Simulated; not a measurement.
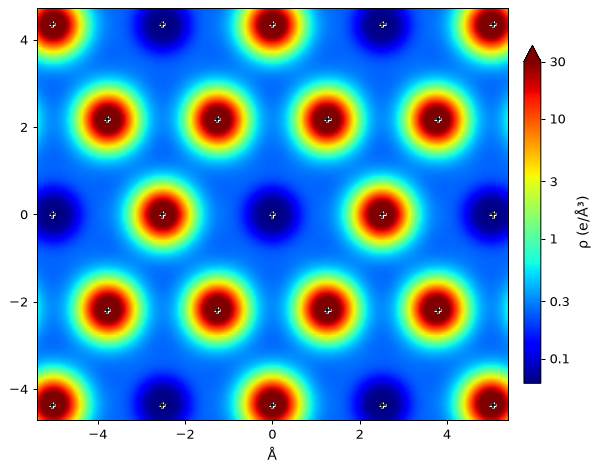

The valence charge density (pseudo) on a plane through atoms (crosses mark nuclei in the plane).

These are results of DFT PBEsol, scalar-relativistic, plane waves, PAW, not measurements.

Candidates:
A. AlN, a = 3.76 Å, b = 4.89 Å, c = 3.76 Å, α = 90.00°, β = 90.00°, γ = 90.00°. Space group Cmcm; a generated structure, not necessarily the stable one; computed pressure about 20 GPa in this cell.
B. SrFe$_{2}$As$_{2}$, a = 5.55 Å, b = 5.55 Å, c = 6.27 Å, α = 90.00°, β = 63.69°, γ = 90.00°. Space group I4/mmm; computed without spin polarisation.
C. AlNi$_{3}$, a = 3.57 Å, b = 3.57 Å, c = 3.57 Å, α = 90.00°, β = 90.00°, γ = 90.00°. Space group Pm-3m; computed pressure about −8 GPa in this cell; spin-polarised.

Which system is this?

Answer. Candidate C: AlNi$_{3}$ on the (111) plane of the conventional cell, which holds Al and Ni. Al–Ni (2.52 Å): ρ is about 0.29 e/Å³ halfway. Ni–Ni (2.52 Å): ρ is about 0.32 e/Å³ halfway.

Wall time of the runs: PBEsol single point (4 atoms), 13 s on 4 threads; PBEsol cell relaxation (2 runs, 4 to 10 atoms), 13 s to 3.5 min each on 2 to 8 threads. They ran on various AMD EPYC and Intel Xeon processors. Each time covers all that its run computed. The hosts were shared with other jobs. The program was a development build.
